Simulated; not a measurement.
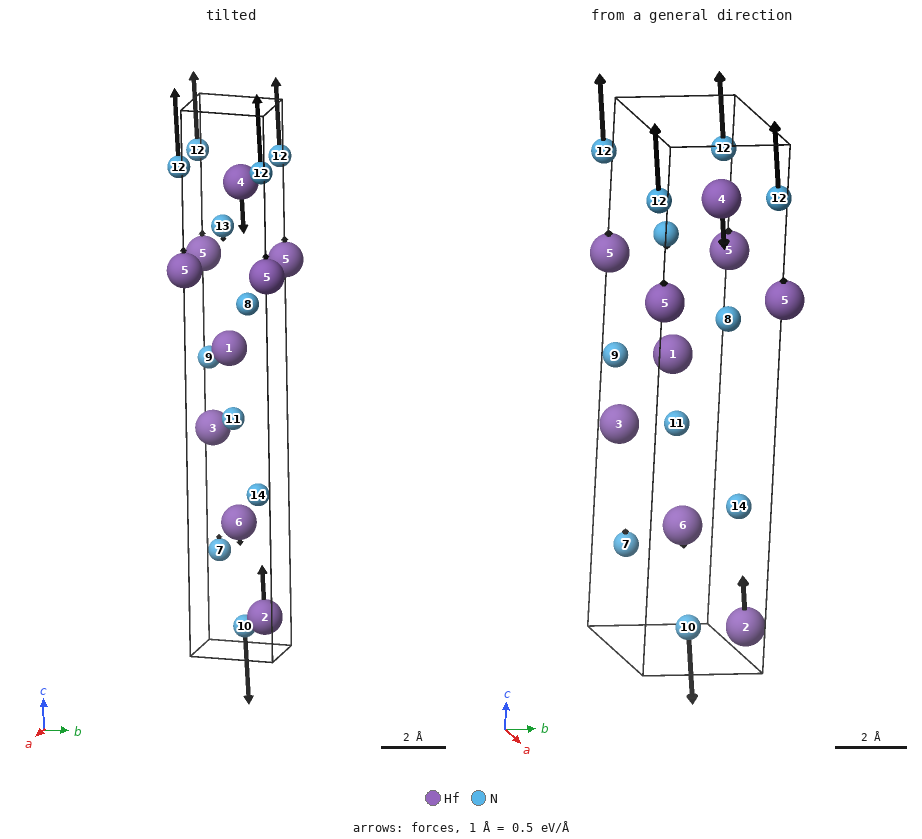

The crystal in a spheres-only representation, seen slightly off an axis and from a general direction. Lines trace the edges of the simulation cell. The arrows are the computed forces on the atoms.

System: Hf₃N₄. Level of theory: DFT PBEsol, scalar-relativistic, plane waves, PAW. Settings were an energy cutoff of 420 eV, the zone sampled with 9×9×2 points, Gaussian smearing of 0.05 eV, no spin polarisation.

Q: Would an optimiser stop at this geometry?

A: No. The atoms still feel forces of up to about 1.1 eV/Å, far above a usual threshold of 0.01 to 0.03 eV/Å.

Q: Where does the largest force act?

A: N10 and N12, about 1.1 eV/Å.

It goes back to a structure listed in the Materials Project. The crystal was then opened or pressed together across a cut. It was run through an electronic-structure code as a DFT input.

The PBEsol single point behind this (14 atoms in its input) needed 82 s of wall time on 2 threads of Intel Xeon at 2.5 GHz (Skylake/Cascade Lake), with a peak memory of 1 GiB. The host was shared, so the time is rough. The program was a development build.
